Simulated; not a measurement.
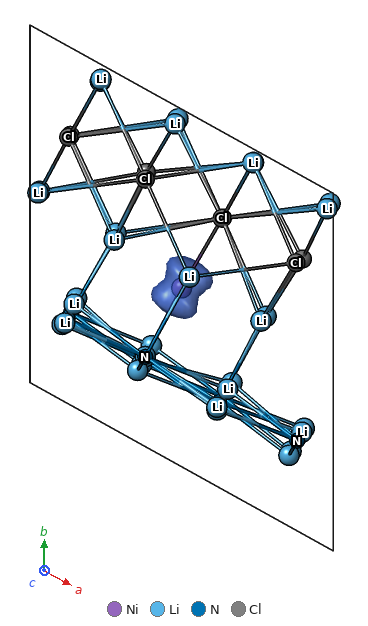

*Ni on a lithium site in Li4NCl (48-site supercell, relaxed). Density of the Kohn–Sham states between −0.25 and +0.25 eV from the Fermi level, scaled to one electron: blue surface at 0.2 1/Å³, in the supercell (defect at the centre) seen along the c axis.*

Host space group R-3m; k mesh 2×2×1, Gaussian smearing of 0.05 eV; spin-polarised. The Ni atom has relaxed 0.6 Å away from where it was put; distances are from its end position. The host cell comes from a database of computed structures, not from a measurement. Periodic copies of the defect are only 7.2 Å apart, so its states may overlap. The defect started at one place with small seeded moments; other sites and spin states weren't tried.

Method: DFT PBE, scalar-relativistic, plane waves, PAW.

In a PAW calculation such maps are meaningful between the atoms, not at the nuclei.

Question: Is this a localised defect state, and where does it sit?

Answer: The summed density of these states is localised: about 90 % of it stands above the even share that like atoms far from the site hold, and about 85 % lies on the four atoms within 2.4 Å of the site, out of 48. The largest shares are on the Ni atom at the site (60 %) and one N atom 1.8 Å from the site (20 %).
Shares are sums over atomic cells sized by the Bader volumes.
Projected on a minimal set of atomic orbitals, a measure other than the cells, its character is Ni 3d (60 %) and N 2p (35 %).
The window holds 2.0 one-electron states a cell.
The perfect supercell's gap on this k mesh is 1.8 eV (semilocal functionals narrow gaps, and a coarse mesh can miss the band edges).

Cost: 4 timed runs behind this (inputs of 48 atoms) took 4 s to 3.3 min of wall time each, on 4 threads of Intel Xeon at 2.7 GHz. Launch command: `dft run input.yaml --threads 4 --pin off --max-ram 10240MiB --backend cpu --events-out ev --progress --plain --runs-dir out`. The machines were shared, so the times are rough. The program was a development build.
